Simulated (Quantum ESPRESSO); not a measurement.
**Cost and result for the electronic dielectric constant of NaCl**

**What was measured.** The electronic dielectric constant of NaCl (Fm-3m) is reported as 2.34 at 80 K (a printed reference work). The runs below try to reproduce it.

```yaml
crystal:
  lattice:
    - [0.00000, 2.79406, 2.79406]
    - [2.79406, 0.00000, 2.79406]
    - [2.79406, 2.79406, 0.00000]
  atoms:
    - { symbol: Cl, position: [0.50000, 0.50000, 0.50000] }
    - { symbol: Na, position: [0.00000, 0.00000, 0.00000] }
```

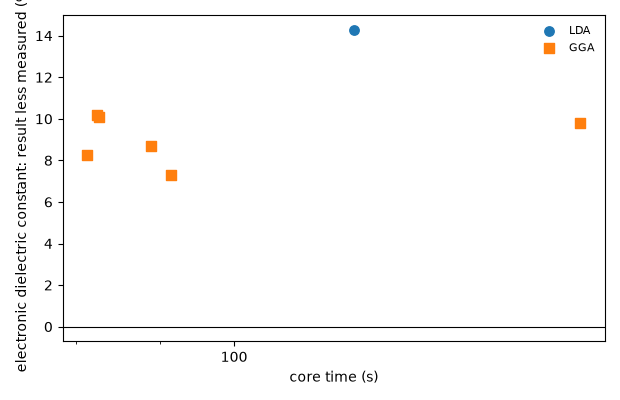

Miss against cost for the timed runs; open symbols mark coarse meshes.

```tsv
rung	level	program and potentials	cutoff (eV)	k mesh	task	core time	chip	electronic dielectric constant	miss	notes
GGA	PBE	Quantum ESPRESSO, GBRV 1.5 PBE	612	6 × 6 × 6, shifted	dielectric tensor	81 s	Intel Xeon Platinum 8259CL Skylake/Cascade Lake	2.53	+8.1 %	-
GGA	PBEsol	Quantum ESPRESSO, GBRV 1.5 PBEsol	612	6 × 6 × 6, shifted	dielectric tensor	82 s	Intel Xeon Platinum 8259CL Skylake/Cascade Lake	2.58	+10.3 %	-
GGA	WC	Quantum ESPRESSO, GBRV 1.5 PBE	612	6 × 6 × 6, shifted	dielectric tensor	83 s	Intel Xeon Platinum 8259CL Skylake/Cascade Lake	2.58	+10.3 %	potentials made for PBE
GGA	AM05	Quantum ESPRESSO, GBRV 1.5 PBE	612	6 × 6 × 6, shifted	dielectric tensor	89 s	Intel Xeon Platinum 8259CL Skylake/Cascade Lake	2.54	+8.5 %	potentials made for PBE
GGA	BLYP	Quantum ESPRESSO, GBRV 1.5 PBE	612	6 × 6 × 6, shifted	dielectric tensor	91 s	Intel Xeon Platinum 8259CL Skylake/Cascade Lake	2.51	+7.3 %	potentials made for PBE
LDA	LDA	Quantum ESPRESSO, GBRV 1.5 LDA	612	4 × 4 × 4, shifted	phonons	2 min	Arm Neoverse V1	2.67	+14.1 %	cell relaxed first (20.47 Å³/atom)
GGA	PBEsol	Quantum ESPRESSO, GBRV 1.5 PBEsol	612	4 × 4 × 4, shifted	phonons	2.7 min	Arm Neoverse V1	2.57	+9.8 %	cell relaxed first (22.05 Å³/atom)
```

Times are single runs on shared hosts and different chips, so they are rough; meshes, cutoffs and the tasks' sizes weigh on the time. All rows: no spin polarisation. Meshes differ between rows, which moves values too. All levels ran on this one cell, unrelaxed unless noted. Meshes are those of the run's cell of 2 atoms unless a note names another. Misses use the values as printed. Runs on faulty files, with rough fits or with known faults for this quantity aren't shown. No row holds spin-orbit coupling.

By rung: LDA in relaxed cells 2.67; GGA 2.51 to 2.58; GGA in relaxed cells 2.57. Measured: 2.34 at 80 K (a printed reference work). Closest is BLYP (+7.3 %), and PBE misses by +8.1 % on plain settings. The runs are for a static lattice, while measurements hold temperature and zero-point motion.

The version of Quantum ESPRESSO was 7.5.
